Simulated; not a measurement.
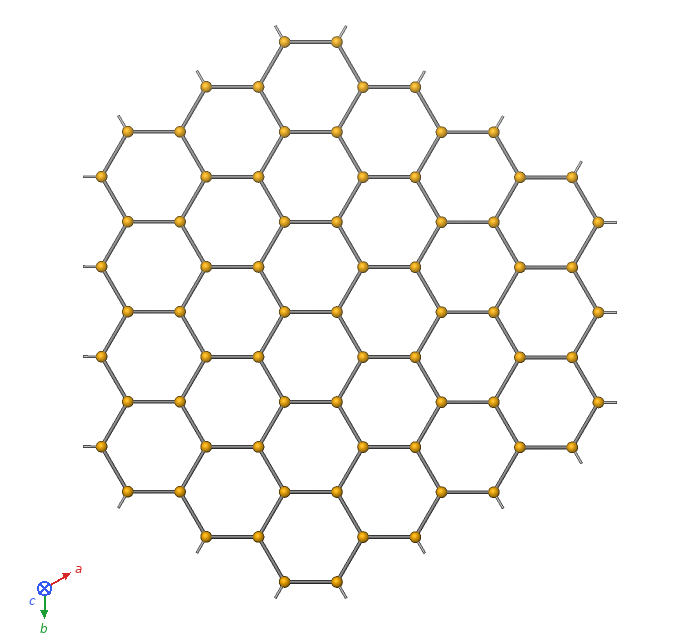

A cut-out of a periodic net derived from a crystal structure. Nodes are coloured by topological kind. One layer is drawn. Short stubs are edges that leave the cut-out.

Question: Describe the net.

Answer: A uninodal 3-connected, two-periodic (layers) net. It is the hcb net, known from graphene.

Question: Give point symbol and coordination sequence.

Answer: 6^3, sequence 3, 6, 9, 12, 15, 18.

Origin of the net. The compound is SrAlSi (space group P-6m2, No. 187), taken as the input geometry of an electronic-structure calculation (not necessarily at equilibrium). Bonds are taken as Al–Si below 2.8 Å; Sr is left out of the net, as the electropositive filling of the structure. Simplification: prune 0- and 1-connected atoms, fold 2-connected ones into links. Al and Si are 3-connected nodes.

Timing: the calculation behind this (3 atoms in its input) took 13 s on one thread (processor not recorded). The program was a development build.
